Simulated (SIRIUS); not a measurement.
System: Tm, space group P6_3/mmc (No. 194).

Structure:
```xyz
2
Lattice="3.5375 0.0000 0.0000 -1.7688 3.0636 0.0000 0.0000 0.0000 5.5546" Properties=species:S:1:pos:R:3 pbc="T T T"
Tm    1.7688    1.0212    4.1659
Tm    0.0000    2.0424    1.3886
```

How it was computed, with SIRIUS 7.12.0: all-electron LAPW DFT, collinear spins; energies at scaled volumes of the given cell, shape and fractions fixed, counted from the fit's minimum, third-order Birch-Murnaghan fit. Level: PBEsol, collinear spin.

```json
{"setting": "k mesh", "value": "9×9×5"}
{"setting": "occupations", "value": "Fermi–Dirac"}
{"setting": "smearing width", "value": "0.05 eV"}
{"setting": "potentials", "value": "all electron FP LAPW"}
{"setting": "program settings", "value": "basis apw+lo standard, gk cutoff 3.51 1/bohr, pw cutoff 20 1/bohr"}
```

What does the calculation give for the energy against volume? The volume takes the values 28.29, 28.89, 29.50, 30.10, 30.70, 31.30, 31.90 Å³/atom.

A third-order Birch–Murnaghan fit gives V0 = 31.35 Å³/atom, B0 = 19.7 GPa and B′ = 3.7. The energy is 21.56 meV/atom at volume 28.29 Å³/atom and 0.56 meV/atom at 31.90 Å³/atom; the lowest computed point is at volume 31.30 Å³/atom (0.01 meV/atom).

| volume (Å³/atom) | energy (meV/atom) |
| --- | --- |
| 28.29 | 21.56 |
| 28.89 | 13.58 |
| 29.50 | 7.40 |
| 30.10 | 3.21 |
| 30.70 | 0.95 |
| 31.30 | 0.01 |
| 31.90 | 0.56 |

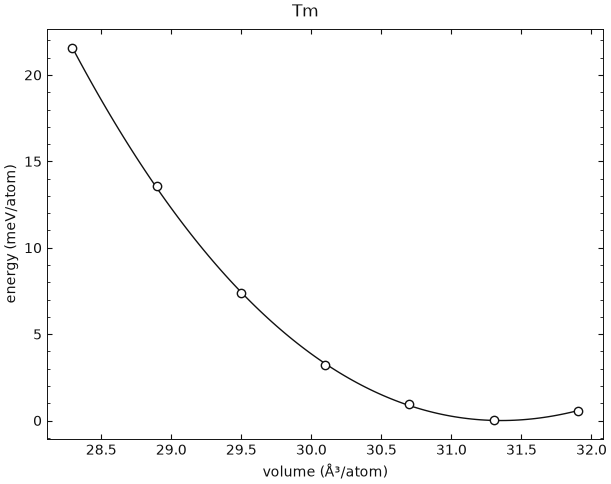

Caveats: may lie on a higher state; the atomic fractions, and in a volume scan the shape, are frozen while scaling, which makes layered, chain and framework solids too stiff.

Run time: the PBEsol equation of state behind this (2 atoms in its input) needed 67 min of wall time on one thread of Arm Neoverse V2. The host was shared with other jobs.
